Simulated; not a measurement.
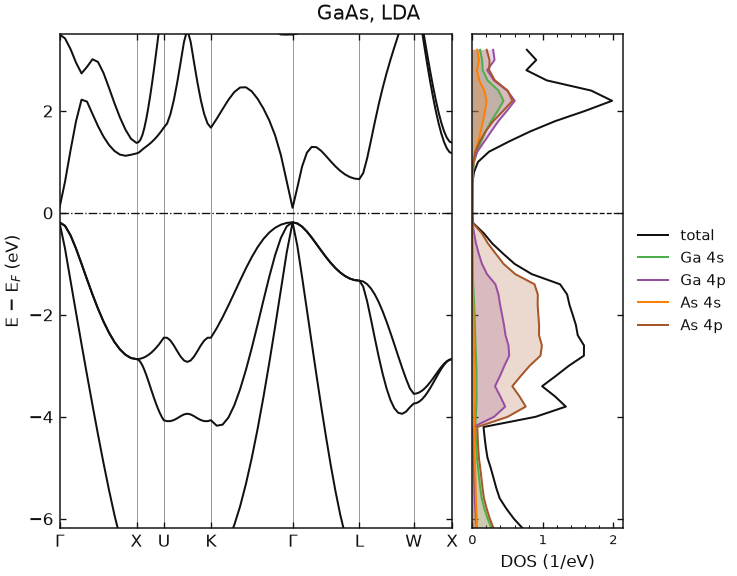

Write a caption that states what the plot shows.

Band structure and density of states of GaAs, space group F-43m (No. 216), 2 atoms in the cell. Level of theory: DFT, LDA, PAW with the program's default frozen-core files, scalar-relativistic, no spin polarisation, 11×11×11 k mesh, 420 eV cutoff. Energies are counted from the Fermi level. The path runs straight from each named point to the next. The partial curves are projected on Löwdin-orthogonalised atomic shells.

The material is gapped. The gap along this path is 0.28 eV and direct: both edges lie at Γ. Three bands meet at the valence-band top at Γ: it is triply degenerate (spin aside). The direct gaps are 4.12 eV at U, 1.99 eV at L and 4.04 eV at X. By projected weight, the top eV of the valence band is As 4p (75 %) and Ga 4p (20 %); the bottom eV of the conduction band is Ga 4s (35 %), As 4s (25 %), Ga 4p (20 %) and As 4p (15 %).

The run behind this (2 atoms in its input) took 23 s on one thread of Arm Neoverse V2, with a peak memory of 0.39 GiB. The host was shared with other jobs. The program was a development build.
